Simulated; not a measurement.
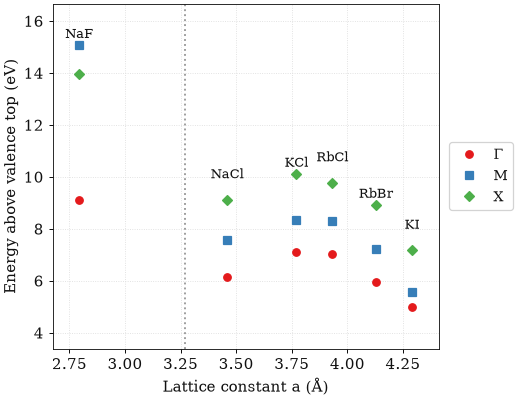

Lowest conduction level at each named k point, counted from the valence-band top at M, for seven CsCl-type crystals against the lattice constant, each in a cell relaxed with r2SCAN. All by the program with PBE0, without spin-orbit coupling, no moments; potentials: built-in PAW set.

| compound | a (Å) | k mesh | Γ (eV) | M (eV) | X (eV) |
| --- | --- | --- | --- | --- | --- |
| NaF | 2.793 | 6×6×6 | 9.10 | 15.06 | 13.97 |
| NaCl | 3.460 | 6×6×6 | 6.15 | 7.58 | 9.13 |
| KCl | 3.771 | 6×6×6 | 7.09 | 8.35 | 10.10 |
| RbCl | 3.932 | 4×4×4 | 7.05 | 8.31 | 9.78 |
| RbBr | 4.128 | 4×4×4 | 5.96 | 7.21 | 8.91 |
| KI | 4.291 | 4×4×4 | 4.99 | 5.57 | 7.19 |

> LiCl (a = 3.271 Å, dotted line) is left out. Estimate its value at Γ.

A straight line through the other values at Γ gives 7.74 eV. The run gives 6.39 eV at Γ, 7.16 eV at M and 7.89 eV at X, so the line misses by 1.35 eV: a straight line in the lattice constant doesn't capture this level.

> With the valence top at M, which of these have their lowest conduction level there too?

Not one of them; NaF has it at Γ, LiCl has it at Γ, NaCl has it at Γ, KCl has it at Γ, RbCl has it at Γ, RbBr has it at Γ and KI has it at Γ.

The PAW data sets were made with another functional. Spin-orbit coupling is left out, which matters for I and Br. NaF, LiCl, NaCl, RbCl, RbBr and KI: the k mesh is thin for exact exchange. The usual form of NaF is rocksalt. The usual form of LiCl is rocksalt. The usual form of NaCl is rocksalt. The usual form of KCl is rocksalt. The usual form of RbCl is rocksalt. The usual form of RbBr is rocksalt. The usual form of KI is rocksalt.

Time and hardware: 7 timed runs behind this (PBE0 single point; inputs of 2 atoms) took 12 s to 3 min of wall time each (median 71 s), on 2 to 4 threads of AMD EPYC 7R43 (Zen 3) or Intel Xeon at 2.5 GHz (Skylake/Cascade Lake), where recorded. Launch command of the longest: `dft run input.yaml --threads 2 --pin off --max-ram 2211MiB --backend cpu --events-out ev --progress --plain --runs-dir out`. Some hosts were shared, so the times are rough. The program was a development build.
